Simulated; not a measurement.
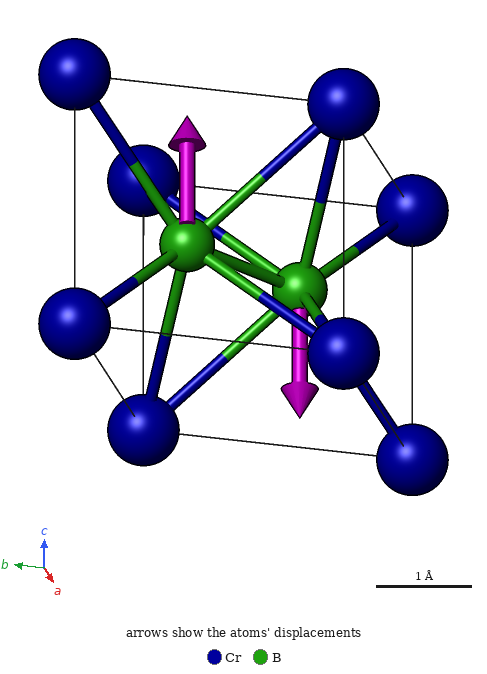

Phonons of crystalline CrB2 relaxed at 2 GPa, space group P6/mmm (No. 191), at the zone centre. The optical levels lie at 447 (×2), 458, 559, 955 (×2) cm⁻¹. One mode is drawn. The purple arrows give the relative displacements of the atoms. A ball-and-stick model of the cell of the calculation, seen from a free direction.

All numbers below come from DFT LDA, scalar-relativistic, plane waves, PAW. Settings: plane-wave cutoff 420 eV; k-point mesh 18 × 18 × 14; occupations fermi dirac; smearing width 0.15 eV; target pressure 2 GPa; no spin polarisation.

The frequencies depend somewhat on the k-mesh and the smearing.

> Which of these frequencies is the drawn mode's?

The level at 559 cm⁻¹. This is the B₁g mode, optical level 3 of 4, counted from below, silent by symmetry (neither infrared- nor Raman-active). The Cr atoms stay at rest; all motion is along c; atoms of one kind move against one another, with no net shift of their sublattice.

Limits of the set-up: an element that often carries a moment was run without spin polarisation.

The LDA phonon run behind this took 72 s (wall time) on one thread of Arm Neoverse V2, with a peak memory of 1 GiB. The command was `dft run input.yaml --threads 1 --pin off --max-ram 3072MiB --backend cpu --events-out ev --progress --plain --runs-dir out`. The host was shared, and the program was a development build.
